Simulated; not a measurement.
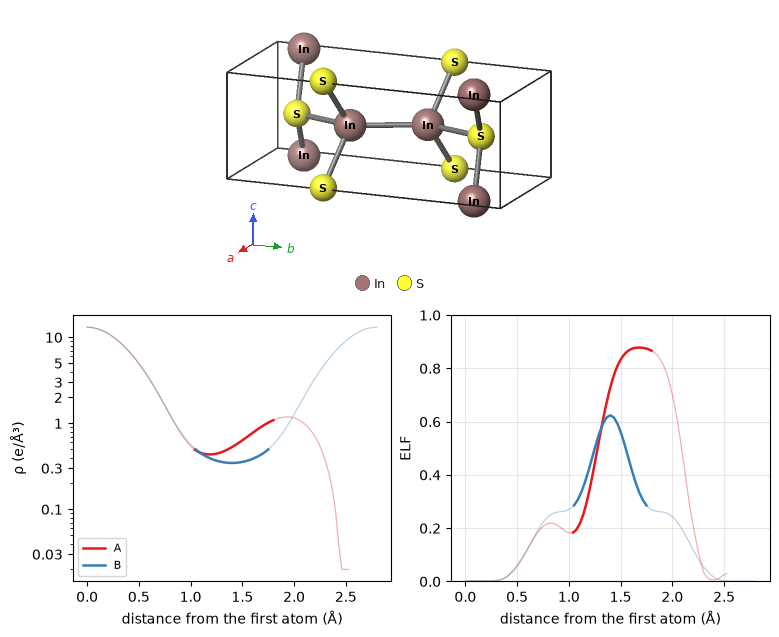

The picture shows: InS. Valence pseudo-density and electron localisation function along straight lines between neighbouring atoms. Thin, pale parts lie inside the atomic spheres. The structure is drawn too.

Space group Pnnm; started from the measured structure prototype, which need not be the ambient phase.

The calculation used DFT, r2SCAN, plane waves, PAW.

The density is the valence pseudo-density of a PAW calculation; it isn't the true density close to the nuclei.

Which curve belongs to which contact (In–In and In–S)? The first atom named is at distance zero.

Curve A: In–S (2.53 Å): the density is about 0.45 e/Å³ at the midpoint; the ELF peaks at about 0.90 in the valence shell of S, 0.9 Å from its nucleus, and is about 0.45 at the midpoint. Curve B: In–In (2.80 Å): ρ at the midpoint is about 0.35 e/Å³; the ELF peaks at about 0.60 between the atoms.

The r2SCAN relaxation behind this (8 atoms in its input) took 55 s (wall time) on 4 threads of Intel Xeon Platinum 8488C (Sapphire Rapids), with a peak memory of 1.2 GiB. The host was shared, so the time is rough. The program was a development build.
